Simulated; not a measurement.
**Single-point calculation of KNbO₃**

KNbO₃ (Pm-3m, 5 atoms in the cell), computed with DFT LDA, scalar-relativistic, plane waves, PAW, no spin polarisation.

The structure derives from a Materials Project entry.

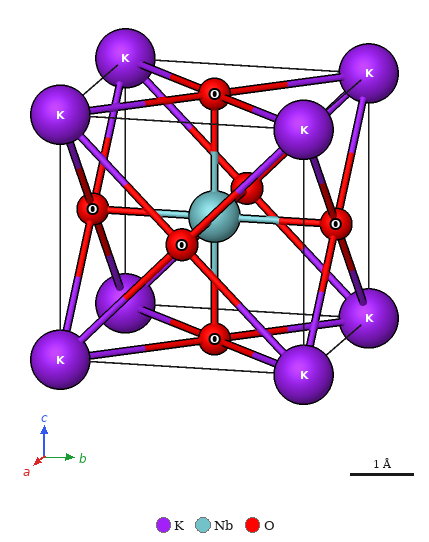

**Figure 1.** The input geometry (ball-and-stick view of the cell of the calculation, seen slightly off an axis).

**Summary**

```json
{"quantity": "outcome", "value": "converged"}
{"quantity": "space group (tolerance 0.01 Å)", "value": "Pm-3m (221)"}
{"quantity": "electrons treated", "value": "40"}
{"quantity": "free energy", "value": "−7610.1384 eV"}
{"quantity": "Fermi energy", "value": "8.474 eV"}
{"quantity": "gap on the k-point mesh", "value": "1.42 eV"}
{"quantity": "pressure", "value": "−10.26 GPa"}
{"quantity": "largest force (length of the vector)", "value": "under 0.001 eV/Å"}
{"quantity": "hardware", "value": "1 thread of an Arm (aarch64) CPU, shared host"}
{"quantity": "wall time", "value": "2.2 s"}
{"quantity": "peak memory", "value": "0.29 GiB"}
```

**Remarks**

The cell is under a tension of 10.3 GPa at this level, so it is not at its equilibrium volume.

**The input**
```yaml
crystal:
  lattice:
    - [4.02918278, 0.0, 0.0]
    - [0.0, 4.02918278, 0.0]
    - [0.0, 0.0, 4.02918278]
  atoms:
    - { symbol: K, position: [0.0, 0.0, 0.0] }
    - { symbol: Nb, position: [0.5, 0.5, 0.5] }
    - { symbol: O, position: [0.0, 0.5, 0.5] }
    - { symbol: O, position: [0.5, 0.0, 0.5] }
    - { symbol: O, position: [0.5, 0.5, 0.0] }
basis:
  ecutwfc: 420
kpoints:
  mp_grid: { grid: [4, 4, 4] }
hamiltonian:
  xc: lda
scf:
  occupations: { method: gaussian, width: 0.1 }
output:
  forces: true
  stress: true
  eigenvalues: true
```

Launch command:
```bash
dft run input.yaml --threads 1 --pin off --max-ram 1228MiB --backend cpu --events-out ev --progress --plain --runs-dir out
```

**Log**
```
Engine: dft, aarch64-unknown-linux-gnu
Pseudopotentials: kind: paw
Pseudopotential: K, paw, valence charge 9, recommended cutoff 420 eV (normal), K.paw
Pseudopotential: Nb, paw, valence charge 13, recommended cutoff 420 eV (normal), Nb.paw
Pseudopotential: O, paw, valence charge 6, recommended cutoff 420 eV (normal), O.paw
Functional definition: SPW92
  exchange = slater_x
  correlation = pw_c
Crystal: 5 atoms, lattice volume = 65.411 Å³
Basis set: ecut = 420 eV, 1309 PW (Γ)
Bands: 25, of which v1, the nominal top of the filled ones, is band 20 counted from 1 (19 counted from 0)
Symmetry: 48 space group operations
Space group: Pm-3m (ITA 221), of the structure as read, at distance tolerance 4.0e-5 Å
k-points: 10 of 64
Non-local potential: K, projectors of the file, l = 0: 3, l = 1: 2, l = 2: 2
Non-local potential: Nb, projectors of the file, l = 0: 3, l = 1: 2, l = 2: 2, l = 3: 1
Non-local potential: O, projectors of the file, l = 0: 2, l = 1: 2, l = 2: 1
PAW form: soft (Blöchl's): semilocal exchange-correlation on the pseudo side does not see the compensation charge
PAW frozen core: K, regenerated for the run's functional, and the local potential with it (the file was generated under x = pbe(κ = 0.804, μ = 0.2195149727645171), c = pbe(β = 0.06672455060314922))
PAW frozen core: Nb, regenerated for the run's functional, and the local potential with it (the file was generated under x = pbe(κ = 0.804, μ = 0.2195149727645171), c = pbe(β = 0.06672455060314922))
PAW frozen core: O, regenerated for the run's functional, and the local potential with it (the file was generated under x = pbe(κ = 0.804, μ = 0.2195149727645171), c = pbe(β = 0.06672455060314922))
PAW one-centre angular grid: K, 110 points (default); XC on 64 Gauss nodes
PAW one-centre angular grid: Nb, 590 points (default); XC on 64 Gauss nodes
PAW one-centre angular grid: O, 110 points (default); XC on 64 Gauss nodes
Initial density: superposition of atomic densities (neutral atoms: chi_scale 0, normalization atom), corrected by the library's trained network
Initial wavefunctions: pseudopotential atomic-orbital guess
Functional: x = slater, c = lda
SCF iter   1: F=—  HF=-7610.176948 eV  |F-HF|=—  |Δ(HF+E_count)|=         —  Δρ=1.70e-2  dr2=1.68e-1  ethr=1.77e-3  ⟨swp⟩=5.4  Hψ=1177  notcnv=0
preconditioner: auto → Resta (q_TF=auto, 2.514 Å⁻¹)  ε∞=5.4  [insulator: Δε(μ)=1.199 eV  Ē_g=11.967 eV  σ=0.100 eV  W_gap=1.00  n_scr=18 (ndim 8)  ℏωp=25.1 eV  f_vac=0.016  D(μ)=0.00/eV (n_scr^D=0)  ε∞_Penn≈5.4]
SCF iter   2: F=—  HF=-7610.144626 eV  |F-HF|=—  |Δ(HF+E_count)|=   3.23e-2  Δρ=6.89e-3  dr2=2.52e-2  ethr=4.21e-4  ⟨swp⟩=2.0  Hψ=456  notcnv=0  defer=9
SCF iter   3: F=—  HF=-7610.139584 eV  |F-HF|=—  |Δ(HF+E_count)|=   5.04e-3  Δρ=2.82e-3  dr2=3.91e-3  ethr=6.30e-5  ⟨swp⟩=2.2  Hψ=335  notcnv=0  defer=9
SCF iter   4: F=—  HF=-7610.138381 eV  |F-HF|=—  |Δ(HF+E_count)|=   1.20e-3  Δρ=3.94e-4  dr2=1.08e-4  ethr=9.78e-6  ⟨swp⟩=2.9  Hψ=439  notcnv=0  defer=9
SCF iter   5: F=—  HF=-7610.138376 eV  |F-HF|=—  |Δ(HF+E_count)|=   5.48e-6  Δρ=7.47e-5  dr2=6.30e-6  ethr=2.70e-7  ⟨swp⟩=2.4  Hψ=354  notcnv=0  defer=9
SCF iter   6: F=—  HF=-7610.138372 eV  |F-HF|=—  |Δ(HF+E_count)|=   3.40e-6  Δρ=2.17e-5  dr2=3.44e-7  ethr=1.57e-8  ⟨swp⟩=2.5  Hψ=367  notcnv=0  defer=9
SCF iter   7: F=-7610.138372 eV  HF=-7610.138372 eV  |F-HF|=3.48e-9  |Δ(HF+E_count)|=   3.68e-8  Δρ=3.82e-6  dr2=1.03e-8  ethr=2.50e-10  ⟨swp⟩=8.1  Hψ=1072  notcnv=0
SCF 1 converged in 7 iterations: F = -7610.138372 eV  dr2 = 1.03e-8
  greatest PAW one-centre occupation: 0.998 electrons in one spin orbital (limit 2), on the Nb atom at site 1 (counted from 0), in its partial waves of l = 0
SCF converged after 7 iterations
Free energy (F): -7610.138372 eV
Harris-Foulkes:  -7610.138372 eV  (|F-HF|=3.48e-9)
Internal energy: -7610.138372 eV  (E = F + TS)
E sigma→0 (E₀):  -7610.138372 eV
Fermi energy:    8.474120 eV
--- Per-component energies (eV) ---
  E_band       = -242.974655
  E_kinetic    = 1167.241877
  E_local      = -2405.378135  (includes V_loc(G=0)·N_el)
  E_nonlocal   = 282.791529
  E_hartree    = 808.265495
  E_xc         = -524.766597
  E_vxc        = -655.614925  (∫ρ·V_xc dr)
  E_paw        = -4146.563653  (= ΣΔE_a)
  E_vpaw       = -248.554301  (= ΣTr[D̂ρ^β])
  E_aug_tail   = 0.007360  (compensation charges beyond the density's cutoff)
  E_ewald      = -2792.710208
  E_core_change = 0.973959  (= ΣΔE_core)
  E_smearing   = -0.000000  (= −TS)
  E_closure    = 0.000000  (closes the sum)
  Σ components = -7610.138372   (vs F -7610.138372, Δ=0.00e0)
--- Forces (eV/Å), atoms counted from 1 ---
  atom   1  K     -0.00000000     0.00000000    -0.00000000
  atom   2  Nb     0.00000000    -0.00000000    -0.00000000
  atom   3  O      0.00000000     0.00000000    -0.00000000
  atom   4  O     -0.00000000    -0.00000000    -0.00000000
  atom   5  O     -0.00000000    -0.00000000     0.00000000
  max |Σ_I F_I| component: 3.42e-29 eV/Å
--- Stress (GPa, compression-positive) ---
      -10.257015       0.000000       0.000000
        0.000000     -10.257015       0.000000
        0.000000       0.000000     -10.257015
  P = ⅓ Tr σ = -10.2570 GPa (-102.570 kbar)
--- Band table (eV; the first three rows and the last of 10) ---
  k-point 0: bands = ["-47.0452", "-23.1733", "-23.1733", "-23.1733", "-19.1813", "-9.0651", "-8.5934", "-8.5934", "-2.9307", "-2.9307", "-2.9307", "5.4984", "5.4984", "5.4984", "6.7125", "6.7125", "6.7125", "7.0986", "7.0986", "7.0986", "9.1843", "9.1843", "9.1843", "12.9830", "12.9830"]
  k-point 1: bands = ["-47.0443", "-23.2343", "-23.1710", "-23.1710", "-19.1678", "-9.0059", "-8.5819", "-8.2181", "-2.9126", "-2.9126", "-2.8607", "4.1342", "5.3968", "5.3968", "5.9823", "5.9823", "6.1001", "6.4774", "6.9555", "6.9555", "9.2408", "10.6001", "10.6001", "12.9913", "14.5226"]
  k-point 2: bands = ["-47.0434", "-23.2940", "-23.1688", "-23.1688", "-19.1545", "-9.0312", "-8.5703", "-7.6853", "-2.8945", "-2.8945", "-2.7897", "2.6937", "5.2146", "5.2146", "5.5841", "5.5841", "5.6568", "6.2607", "6.9016", "6.9016", "9.2992", "11.7853", "11.7853", "12.9987", "15.5448"]
  k-point 9: bands = ["-47.0399", "-23.2817", "-23.2817", "-23.2817", "-19.1284", "-7.6622", "-7.6622", "-7.6622", "-3.1823", "-3.1823", "-3.1823", "2.4993", "2.4993", "3.2337", "3.9106", "3.9106", "3.9106", "7.7630", "7.7630", "7.7630", "12.9366", "12.9366", "12.9366", "16.4328", "16.4328"]
```

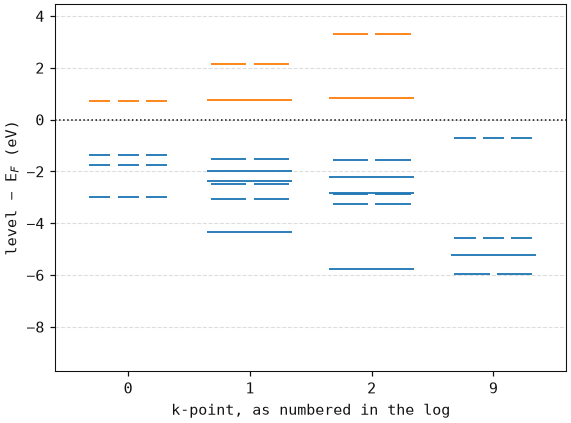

**Figure 2.** Kohn–Sham levels near the Fermi level (dotted) at the few k-points that the log prints; levels within 0.02 eV of each other stand side by side. Among these points the highest filled and lowest empty levels are 1.42 eV apart, which is the gap on the mesh.
